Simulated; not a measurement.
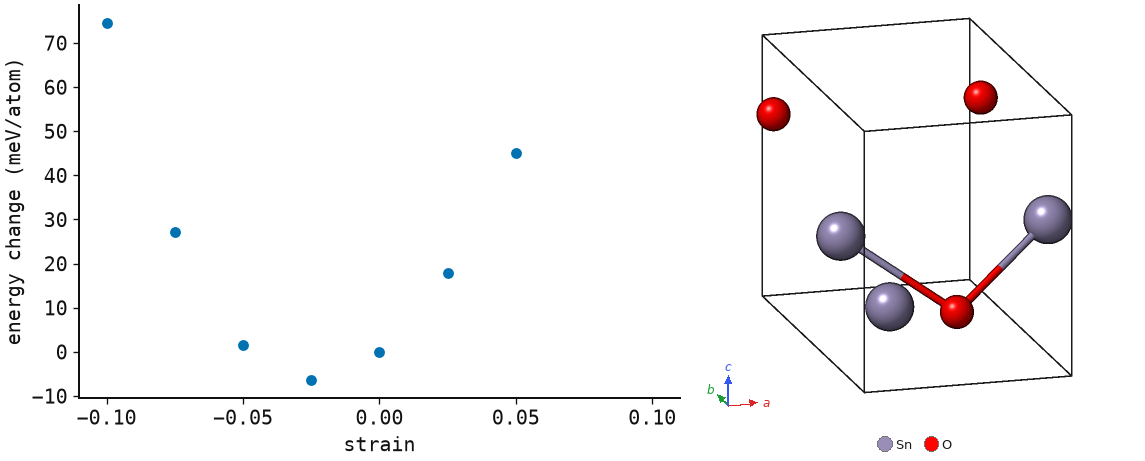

The picture above shows the energy change against strain for SnO, space group Pmn2_1 (No. 31). The cell is drawn beside the plot.

Starting cell:
```
CELL_PARAMETERS angstrom
3.35500 0.00000 0.00000
0.00000 5.67410 0.00000
0.00000 0.00000 4.22197
ATOMIC_POSITIONS crystal
Sn 0.00000 0.23191 0.51314
Sn 0.50000 0.76809 0.01314
O 0.00000 0.89125 0.73686
O 0.50000 0.10875 0.23686
```

How it was computed, with an electronic-structure code: homogeneous strain of a crystal along one Voigt pattern with engineering shear, fractional coordinates fixed, by plane-wave density functional theory with PAW datasets, free energies less that of the undisturbed cell; scalar-relativistic. Level: r2SCAN, no spin polarisation.

wave cutoff 500 eV; k mesh 8×6×6; occupations Gaussian; smearing width 0.05 eV; k shift (0, 0, 0) (mesh steps); start as given; strain pattern (1, 0, 0, 0, 0, 0) (xx yy zz yz xz xy with engineering shear).

The points at strain 0.0750, 0.0875 and 0.1000 are left out of the plot. What values does the calculation give there?

| strain | energy change (meV/atom) |
| --- | --- |
| 0.0750 | 79 |
| 0.0875 | 99 |
| 0.1000 | 120 |

Note: reference crystal is not relaxed.

Time and hardware: 10 of the runs behind this (r2SCAN single point; inputs of 4 atoms) took 36 to 71 s of wall time each (median 52 s), on 1 to 2 threads of Intel Xeon at 2.5 GHz (Skylake/Cascade Lake). The hosts were shared with other jobs. The program was a development build.
